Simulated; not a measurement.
Input

```
crystal:
  lattice:
    - [3.2826858177, 0.0, 0.0]
    - [-1.6413429088, 2.8428893107, 0.0]
    - [0.0, 0.0, 26.6718793005]
  atoms:
    - { symbol: Se, position: [0.3333333333, 0.6666666667, 0.3186877049] }
    - { symbol: Mo, position: [0.0, 0.0, 0.3812894918] }
    - { symbol: Se, position: [0.3333333333, 0.6666666667, 0.4439729695] }
    - { symbol: Se, position: [0.0, 0.0, 0.5560270305] }
    - { symbol: Mo, position: [0.6666666667, 0.3333333333, 0.6186288173] }
    - { symbol: Se, position: [0.0, 0.0, 0.6813122951] }
basis:
  ecutwfc: 420
kpoints:
  mp_grid: { grid: [9, 9, 1] }
hamiltonian:
  xc: pbe
  dispersion: d3bj
scf:
  occupations: { method: gaussian, width: 0.05 }
output:
  forces: true
  eigenvalues: true
  write_density: true
  write_potential: true
  elf: true
  volumetric_format: npy
relax:
  adjacent_minimum: "off"
  f_tol: 0.03
  max_steps: 70
  constraints: [{ sites: [0, 1, 2] }]
efield:
  axis: 3
  dipole_correction: true
  ramp_width: 0.04
```

Launched as:

```sh
dft run input.yaml --threads 2 --pin off --max-ram 5120MiB --backend cpu --events-out ev --progress --plain --runs-dir out
```

The fields are those of the run's last geometry, not of the input's.

Computed without spin polarisation.

Method: DFT PBE+D3(BJ), scalar-relativistic, plane waves, PAW.

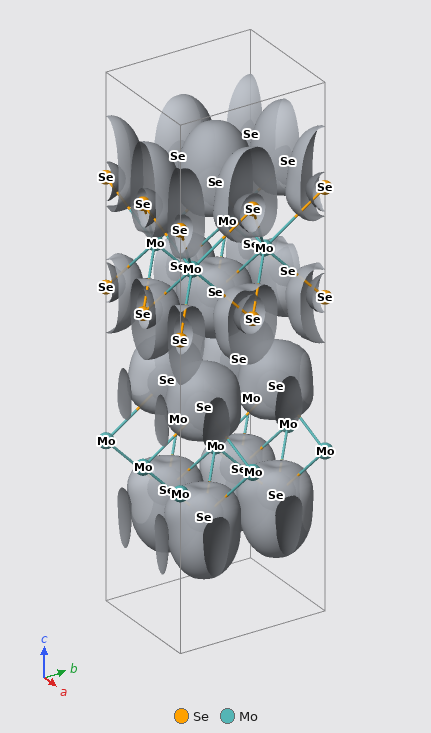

MoSe2 (slab). Isosurface of the electron localisation function at 0.65 (grey), seen slightly off an axis. Core shells and regions of very low density are left out. Sticks mark near contacts.

Core electrons are frozen (PAW), and the valence fields are smoothed inside the atomic spheres.

> Where are the electrons localised?

At this value the surface marks out four regions wrapped around Se (the valence shell of each), counted in one cell of 6 atoms. Counts are for one cell; the picture repeats the cell along the surface.

Values along the shortest contacts:
Mo–Se (2.53 Å): the ELF is about 0.50 at the midpoint.

> Metal or insulator at this level of theory?

It is gapped, with a Kohn–Sham gap of 1.2 eV on the k-point mesh (the band edges may lie off the mesh, which would make the gap smaller).

Run time: a run of the PBE+D3(BJ) relaxation behind this (6 atoms in its input) took 16 s of wall time on 2 threads of Intel Xeon 6975P-C (Granite Rapids), with a peak memory of 0.61 GiB. The host was shared with other jobs. The program was a development build.
